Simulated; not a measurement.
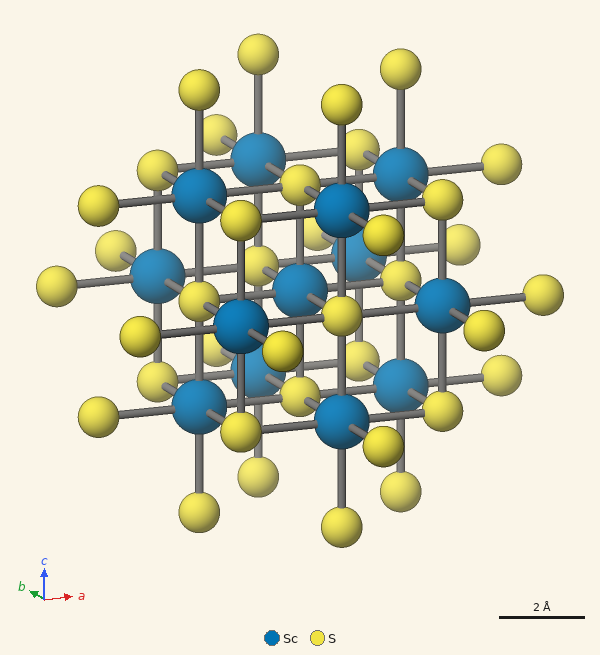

The starting point is a symmetric starting cell of ScS. Style: ball-and-stick. Shown: the conventional cell (4 times the calculation's cell), slightly off an axis. Lengths and directions refer to the drawn axes.

Method: DFT LDA, scalar-relativistic, plane waves, PAW. (plane-wave cutoff 420 eV; k-point mesh 14 × 14 × 14; occupations gaussian; smearing width 0.1 eV; no spin polarisation)

The variant: All lengths are scaled by −2.9 % (volume −8.5 %), the atoms keeping their fractional coordinates. No relaxation follows. The starting cell wasn't computed here and needn't be at equilibrium, so pressure and forces aren't due to the change alone.

What does the calculation give for the changed structure?

The pressure is 6.5 GPa (not all of it need come from the change, since the unchanged cell can be under pressure at this level too). All forces vanish by symmetry. Among the bonded contacts that change: S–Sc 2.583 → 2.508 Å. The space group stays Fm-3m (No. 225).

The changed structure in the same view:

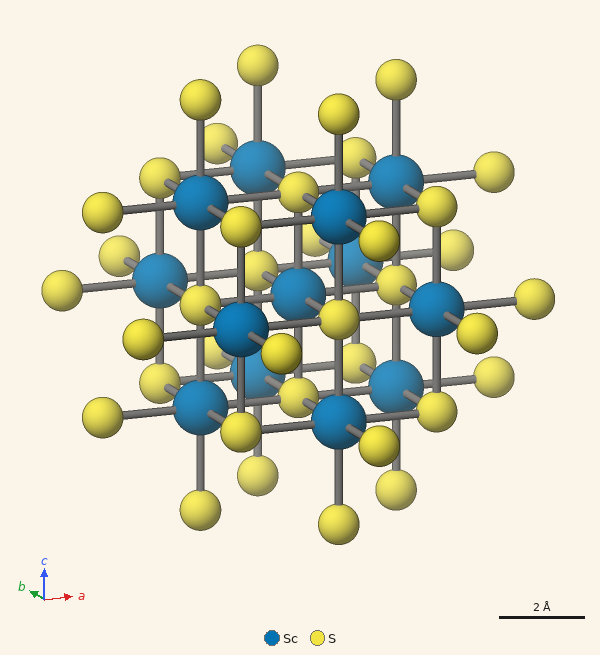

Timing: the LDA single point behind this (2 atoms in its input) took 1.8 s of wall time on one thread (processor not recorded). The program was a development build.
